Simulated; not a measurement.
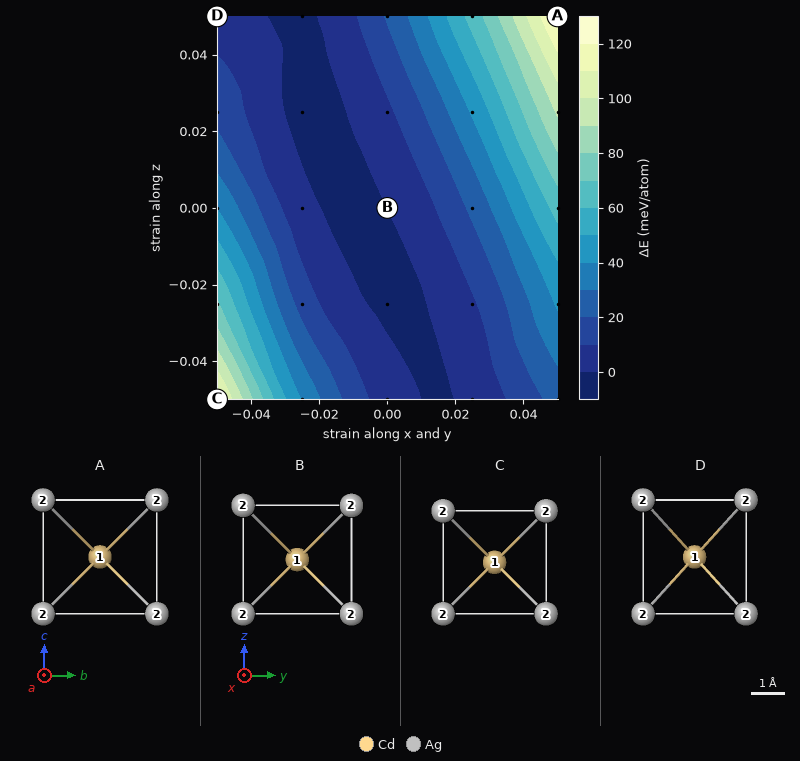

A scan of a crystal of CdAg (Pm-3m): the cell is strained equally along x and y and separately along z, with the atoms kept at their fractional coordinates. x, y and z are the Cartesian axes of the input. The map is interpolated between the computed points (dots). The lettered frames are marked on it. The picture is a ball-and-stick view of the cell of the calculation, seen along the a axis.

The calculation used an electronic-structure code, DFT PBEsol, scalar-relativistic, plane waves, PAW. Set-up: plane-wave cutoff 420 eV; k-point mesh 14 × 14 × 14; occupations gaussian; smearing width 0.15 eV; no spin polarisation. Energies (free energies at the smearing named) are counted from the cell as listed in its source, which wasn't relaxed.

Question: Describe the energy landscape.

Answer: In pairs of (strain along x and y; strain along z): the lowest computed point lies at (−0.025, 0.025) (−2.2 meV/atom), the highest at (0.050, 0.050) (121.8 meV/atom). The valley is tilted: raising the in-plane strain is made harder by raising the strain along z. Over the ranges scanned the energy rises more along the first axis, the in-plane strain. The pressure runs from −10.0 GPa at (0.050, 0.050) to 19.0 GPa at (−0.050, −0.050). The frames lie at A (0.050, 0.050): 121.8 meV/atom, B (0.000, 0.000): 0.0 meV/atom, C (−0.050, −0.050): 113.9 meV/atom, D (−0.050, 0.050): 4.4 meV/atom.

Run times: 25 of the runs behind this (PBEsol single point; inputs of 2 atoms) took 5.8 to 18 s of wall time each (median 13 s), on one thread of Arm Neoverse V1. Launch command: `dft run input.yaml --threads 1 --pin off --max-ram 2560MiB --backend cpu --events-out ev --progress --plain --runs-dir out`. The hosts were shared, and the program was a development build.
